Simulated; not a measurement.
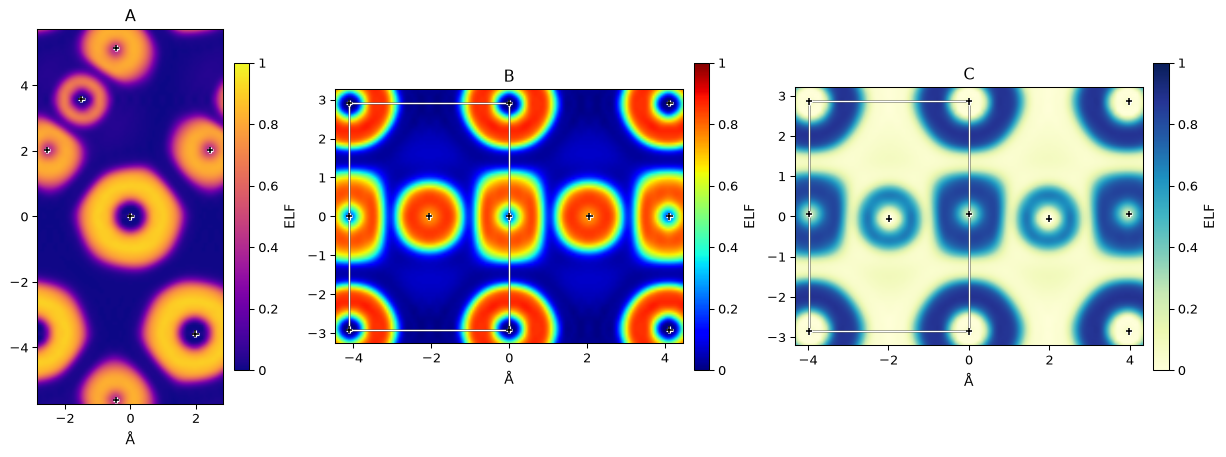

The electron localisation function of 3 systems, each on a plane through atoms (crosses mark nuclei in the plane).

The calculation used DFT, r2SCAN, plane waves, PAW.

System 1: BaTiO$_{3}$, the (101̄) plane of the conventional cell. Space group P4mm; started from the measured structure prototype, which need not be the ambient phase; computed without spin polarisation.

```
Ba Ti O
1.0
     3.97237    0.00000    0.00000
     0.00000    3.97237    0.00000
     0.00000    0.00000    4.11223
Ba Ti O
1 1 3
Direct
  0.00000 0.00000 0.99564
  0.50000 0.50000 0.47753
  0.50000 0.50000 0.03454
  0.50000 0.00000 0.51764
  0.00000 0.50000 0.51764
```

System 2: Cs$_{2}$TiF$_{6}$, the (110) plane of the conventional cell. Space group P-3m1; started from the measured structure prototype, which need not be the ambient phase; computed without spin polarisation.

System 3: SrHfO$_{3}$, the (11̄0) plane of the conventional cell. Space group Pm-3m; started from the measured structure prototype, which need not be the ambient phase.

**Which map belongs to which system?**

Panel A is system 2, Cs$_{2}$TiF$_{6}$: the plane holds Cs, Ti and F. Ti–F (1.88 Å): the ELF peaks at about 0.80 in the valence shell of F, 0.6 Å from its nucleus, and drops to about 0.15 between the two atoms: no localised pair shows between them. Panel B is system 3, SrHfO$_{3}$: the plane holds Sr, Hf and O. Hf–O (2.06 Å): the ELF peaks at about 0.85 in the valence shell of O, 0.6 Å from its nucleus, and drops to about 0.15 between the two atoms; no localised pair shows between them. Panel C is system 1, BaTiO$_{3}$: the plane holds Ba, Ti and O. Ba–O (2.79 Å): the ELF is about 0.10 at the midpoint; an ionic contact with no shared pair.

Wall times: r2SCAN single point (2 runs, 5 atoms), 4.5 to 9.2 s each; r2SCAN relaxation (9 atoms), 58 s. They ran on 2 threads of AMD EPYC 7R13 (Zen 3), where recorded. Launch command: `dft run input.yaml --threads 2 --pin off --max-ram 29491MiB --backend cpu --events-out ev --progress --plain --runs-dir out`. The times give a sense of scale, and aren't a controlled comparison. Some hosts were shared, so the times are rough. The program was a development build.
